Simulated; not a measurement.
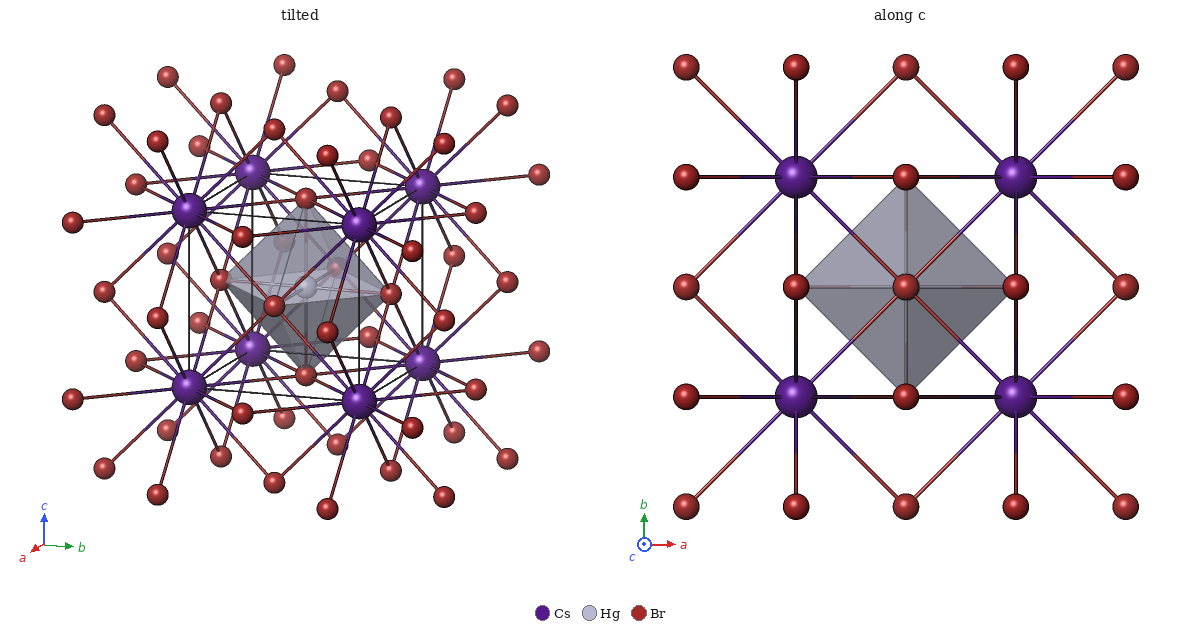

This polyhedral model is shown slightly off an axis and along the c axis. The parallelepiped is the conventional unit cell. A few atoms beyond the faces are included. Cell: a = 5.68 Å, b = 5.68 Å, c = 5.68 Å, α = 90.00°, β = 90.00°, γ = 90.00°.

Its origin is a structure as deposited in the Crystallography Open Database. Earlier steps of the study may have refined or changed the cell and positions. An electronic-structure calculation with the program was run on it.

Question: Describe the arrangement of the atoms.

Answer: The solid is CsHgBr₃. The lattice is primitive cubic and the space group Pm-3m (No. 221). Prototype: cubic perovskite. The cell has 5 atoms, namely 1 Cs, 1 Hg, 3 Br. The polyhedra are HgBr6 octahedra; they share corners. Each Cs is bonded to twelve Br in a cuboctahedral arrangement at about 4.0 Å. The neighbours of Hg are six Br in an octahedral arrangement at about 2.8 Å. Each Br has four Cs and two Hg in a distorted octahedral arrangement (about 4.0 Å to Cs, 2.8 Å to Hg).

Level of theory: DFT PBE, scalar-relativistic, plane waves, PAW. Settings were wavefunction cutoff 420 eV, k-grid 6×6×6, Gaussian smearing of 0.1 eV, no spin polarisation.

Question: Is the electronic structure metallic or gapped?

Answer: No gap: in this calculation bands cross the Fermi level.

Question: State the Bader charges by element.

Answer: Cs +0.87 e; Hg +0.64 e; Br -0.50 e.

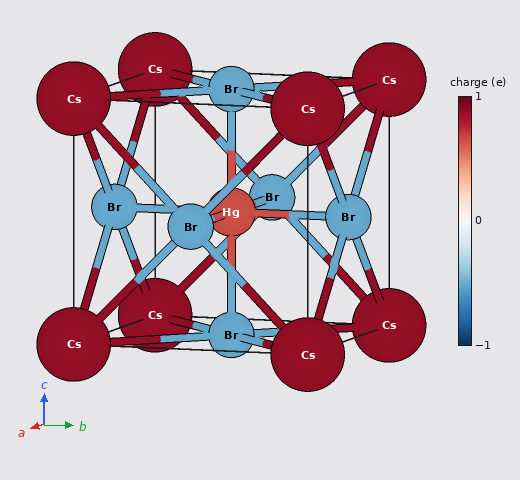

The atoms coloured by those charges. The run's cell of 5 atoms is drawn.

Question: Are forces and stress small enough to call this relaxed?

Answer: Yes. All forces vanish to within 0.01 eV/Å. The pressure is 0.0 GPa, close to zero.

Timing: the PBE single point behind this (5 atoms in its input) took 50 s of wall time on one thread of Arm Neoverse V2. The command was `dft run input.yaml --threads 1 --pin off --max-ram 2560MiB --backend cpu --events-out ev --progress --plain --runs-dir out`. The host was shared, and the program was a development build.
